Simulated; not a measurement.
Start from this file.

```
Si O
1.0
     4.64029    0.00000    0.00000
     0.00000    4.64029    0.00000
     0.00000    0.00000    6.25577
Si O
4 8
Direct
  0.16477 0.16477 0.00000
  0.33523 0.66477 0.75000
  0.66477 0.33523 0.25000
  0.83523 0.83523 0.50000
  0.67241 0.72379 0.71194
  0.32759 0.27621 0.21194
  0.72379 0.67241 0.28806
  0.22379 0.82759 0.96194
  0.27621 0.32759 0.78806
  0.17241 0.77621 0.53806
  0.82759 0.22379 0.03806
  0.77621 0.17241 0.46194
```

### Describe what this structure looks like.

The formula is SiO2. It belongs to space group P4_32_12 (No. 96) and has a primitive tetragonal lattice. Atoms per cell: 12 (4 Si, 8 O). Each Si has four O in a tetrahedral arrangement at 1.61 Å. About every O there are two Si in a bent arrangement at 1.61 Å. The bonds build a three-dimensional framework.

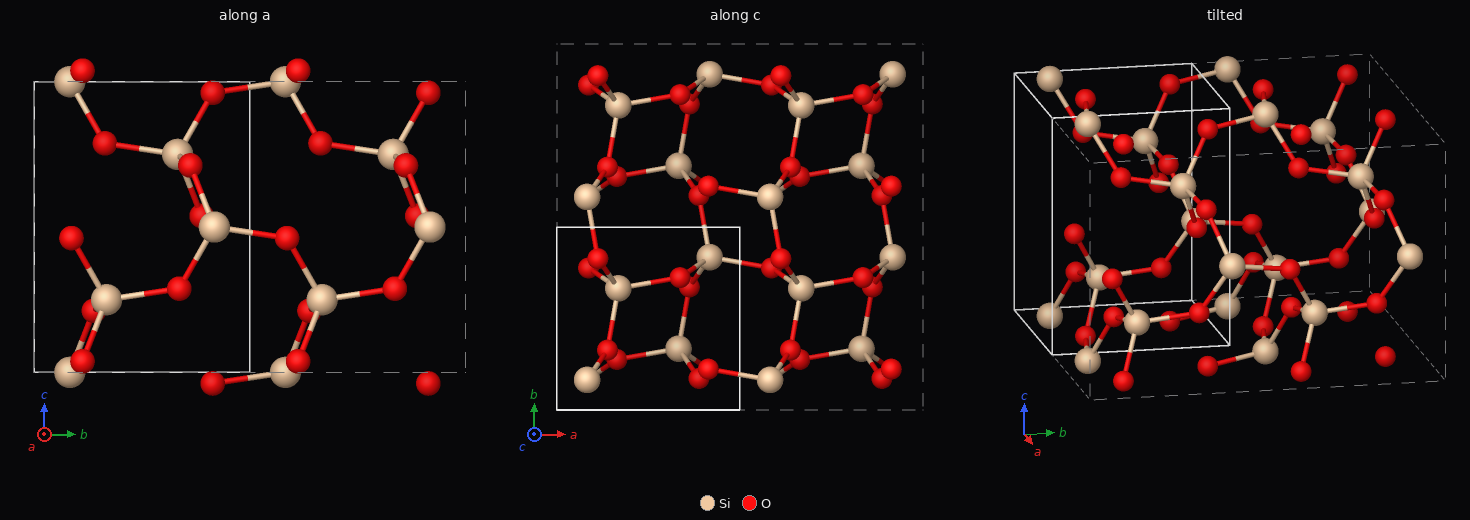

Ball-and-stick drawing of the structure, looking along the a axis, along the c axis and slightly off an axis. Shown are 2×2×1 repeats of the conventional unit cell, one of them outlined in solid lines.

It goes back to a structure listed in the Materials Project. Earlier steps of the study, as a rule a relaxation of our own, may have changed the cell and positions, so they can lie some per cent off the listed ones. The program was used for an electronic-structure calculation on it.

At this level of theory the run's own cell isn't at rest (compressed, at 5 GPa), so its distances can differ from those at equilibrium, the more so the softer the solid.

The run behind this (12 atoms in its input, 3 SCF iterations) needed 34 s on 2 threads of Arm Neoverse V1, with a peak memory of 0.4 GiB. Launch command: `dft run input.yaml --threads 2 --pin off --max-ram 5120MiB --backend cpu --events-out ev --progress --plain --runs-dir out`. The host was shared with other jobs. The program was a development build.
